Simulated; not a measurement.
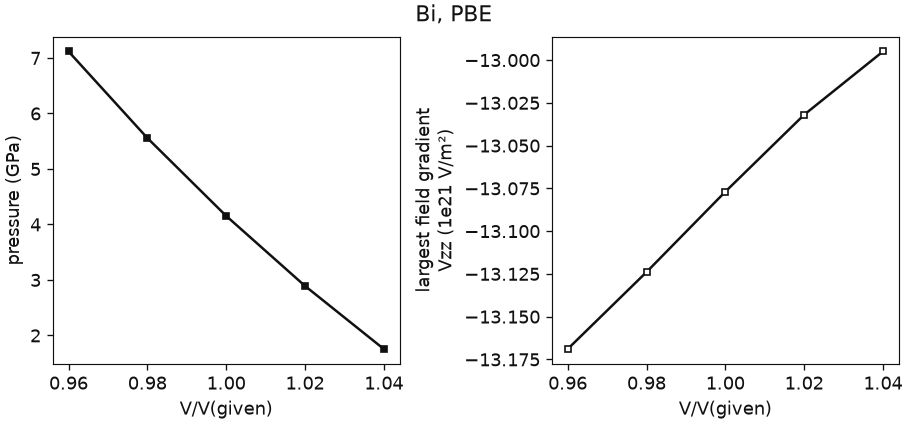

The picture above shows the pressure and largest field gradient Vzz against V/V(given) for Bi, space group C2/m (No. 12).

The given structure:
```cif
data_structure
_symmetry_space_group_name_H-M 'P 1'
_symmetry_Int_Tables_number 1
_cell_length_a 4.5240
_cell_length_b 4.5240
_cell_length_c 3.3001
_cell_angle_alpha 104.904
_cell_angle_beta 104.904
_cell_angle_gamma 84.968
_cell_volume 63.06
loop_
_atom_site_label
_atom_site_type_symbol
_atom_site_fract_x
_atom_site_fract_y
_atom_site_fract_z
_atom_site_occupancy
Bi1 Bi 0.25180 0.25180 0.14900 1
Bi2 Bi 0.74820 0.74820 0.85100 1
```

Computed with an electronic-structure code: periodic Kohn-Sham DFT of a crystal at fixed atoms, scaled to the stated factor times the given cell; pressure positive in compression. Level: PBE, no spin-orbit coupling.

- method: frozen-core PAW
- relativity: scalar
- k mesh: 8×8×12
- occupations: Fermi–Dirac
- smearing width: 0.05 eV
- wave cutoff: 420 eV
- PAW set: soft_2

V(given) is 31.53 Å³/atom.

Read off the course of the pressure.

It falls from 7.116 GPa at V/V(given) 0.96 to 1.753 GPa at 1.04.

What does the largest field gradient Vzz do across the range?

It rises from −13.169 1e21 V/m² at V/V(given) 0.96 to −12.995 1e21 V/m² at 1.04.

Keep in mind: field gradient without spin-orbit coupling on heavy atoms; no gap: field gradients move with the k mesh; no spin-orbit coupling on heavy atoms; the volumes run don't bracket the minimum of the energy, so any equilibrium value is extrapolated; the atomic fractions, and in a volume scan the shape, are frozen while scaling, which makes layered, chain and framework solids too stiff.

Run times: 5 timed runs behind this (inputs of 2 atoms) took 12 to 27 s of wall time each (median 12 s), on one thread (processor not recorded). The program was a development build.
